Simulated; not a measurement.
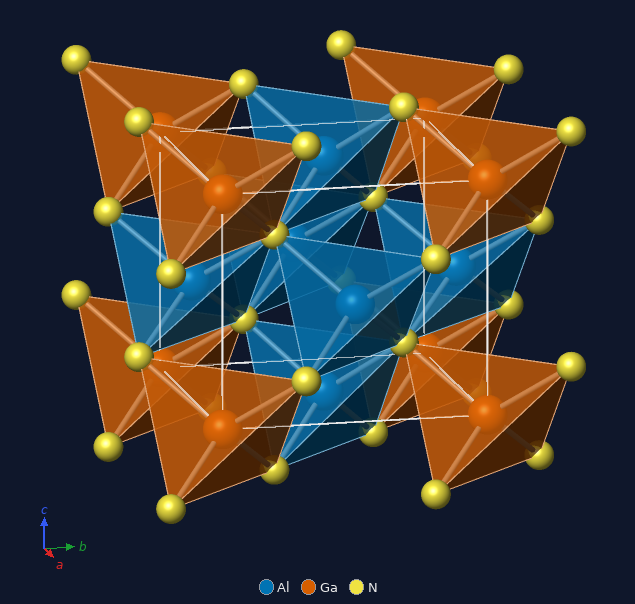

We look at a polyhedral model of the crystal slightly off an axis. The lines enclose the conventional unit cell; boundary atoms appear with their images. A few atoms beyond the faces are included.

Al₃GaN₄, space group P-42m (No. 111), a = 4.75 Å, b = 4.75 Å, c = 4.23 Å, α = 90.00°, β = 90.00°, γ = 90.00°.

Electronic-structure method: DFT r2SCAN, scalar-relativistic, plane waves, PAW. Parameters: wavefunction cutoff 500 eV, a 6×6×6 k-point grid, Gaussian smearing of 0.05 eV, no spin polarisation.

### What is the band gap, if any?

A semiconductor at this level, with a gap of 2.81 eV on the k-mesh (the true edges may lie between mesh points, so the gap can be somewhat smaller).

### Under what pressure is the structure?

The computed pressure is -19.5 GPa (stretched: it would shrink). The stress isn't hydrostatic: its largest component is 24.0 GPa in size.

Origin of the cell: a structure listed in the Materials Project. The cell was then strained or its atoms displaced on purpose. The program was used for an electronic-structure calculation on it.

At this level of theory the run's own cell isn't at rest (stretched, at -19 GPa), so its distances can differ from those at equilibrium, the more so the softer the solid.

The r2SCAN single point behind this (8 atoms in its input) took 13 s (wall time) on 2 threads of Arm Neoverse V1, with a peak memory of 0.52 GiB. Command: `dft run input.yaml --threads 2 --pin off --max-ram 5120MiB --backend cpu --events-out ev --progress --plain --runs-dir out`. The host was shared with other jobs. The program was a development build.
